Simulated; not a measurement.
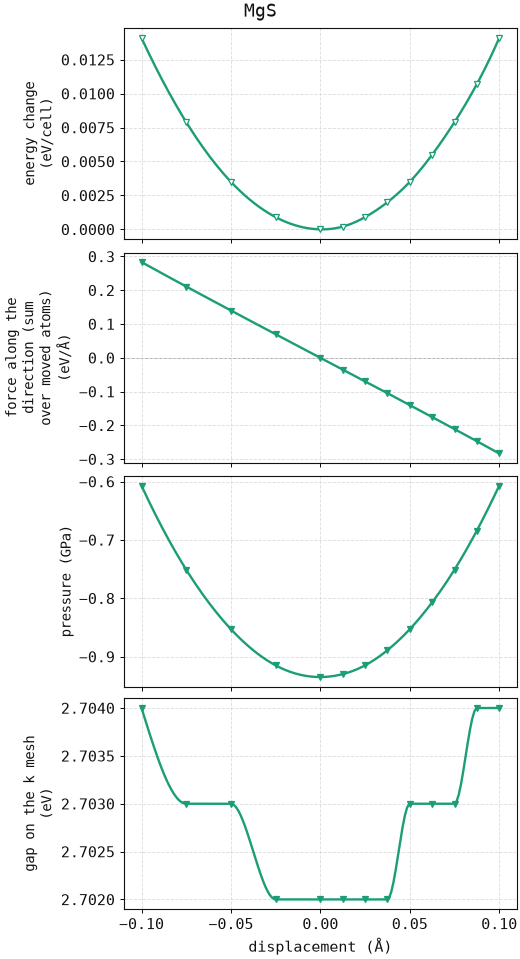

The figure shows the energy change, force along the direction (sum over moved atoms), pressure and gap on the k mesh against displacement for MgS, space group Fm-3m (No. 225).

Cell as given: a = 3.679 Å, b = 3.679 Å, c = 3.679 Å, α = 60.00°, β = 60.00°, γ = 60.00°; 2 atoms.

Method: all atoms of one element of a crystal moved along a line, all else fixed, by plane-wave density functional theory with PAW datasets, free energies less that of the undisturbed cell, pressure positive in compression; scalar-relativistic. Level: PBEsol, no spin polarisation.

- wave cutoff: 420 eV
- k mesh: 8×8×8
- occupations: Gaussian
- smearing width: 0.05 eV
- k shift: (0, 0, 0) (mesh steps)
- start: as given
- moved element: Mg
- direction: (0.7071, 0.7071, 0) (Cartesian unit vector)

The points at displacement −0.075, −0.025, 0.05 and 0.1 follow from computed ones by symmetry.

Tabulate the plotted points.

| displacement (Å) | energy change (eV/cell) | force along the direction (sum over moved atoms) (eV/Å) | pressure (GPa) | gap on the k mesh (eV) |
| --- | --- | --- | --- | --- |
| −0.1000 | 0.0141 | 0.2833 | −0.607 | 2.704 |
| −0.0750 | 0.0079 | 0.2110 | −0.751 | 2.703 |
| −0.0500 | 0.0035 | 0.1400 | −0.853 | 2.703 |
| −0.0250 | 0.0009 | 0.0697 | −0.915 | 2.702 |
| 0.0000 | 0.0000 | 0.0000 | −0.935 | 2.702 |
| 0.0125 | 0.0002 | −0.0349 | −0.930 | 2.702 |
| 0.0250 | 0.0009 | −0.0697 | −0.915 | 2.702 |
| 0.0375 | 0.0020 | −0.1048 | −0.889 | 2.702 |
| 0.0500 | 0.0035 | −0.1400 | −0.853 | 2.703 |
| 0.0625 | 0.0055 | −0.1754 | −0.807 | 2.703 |
| 0.0750 | 0.0079 | −0.2110 | −0.751 | 2.703 |
| 0.0875 | 0.0107 | −0.2469 | −0.684 | 2.704 |
| 0.1000 | 0.0141 | −0.2833 | −0.607 | 2.704 |

Keep in mind: reference crystal is not relaxed.

Timing: 9 of the runs behind this (PBEsol single point; inputs of 2 atoms) needed 1.6 to 4.6 s of wall time each (median 3.2 s), on one thread of Arm Neoverse N1 or Arm Neoverse V2. Launch command: `dft run input.yaml --threads 1 --pin off --max-ram 2560MiB --backend cpu --events-out ev --progress --plain --runs-dir out`. The hosts were shared with other jobs. The program was a development build.
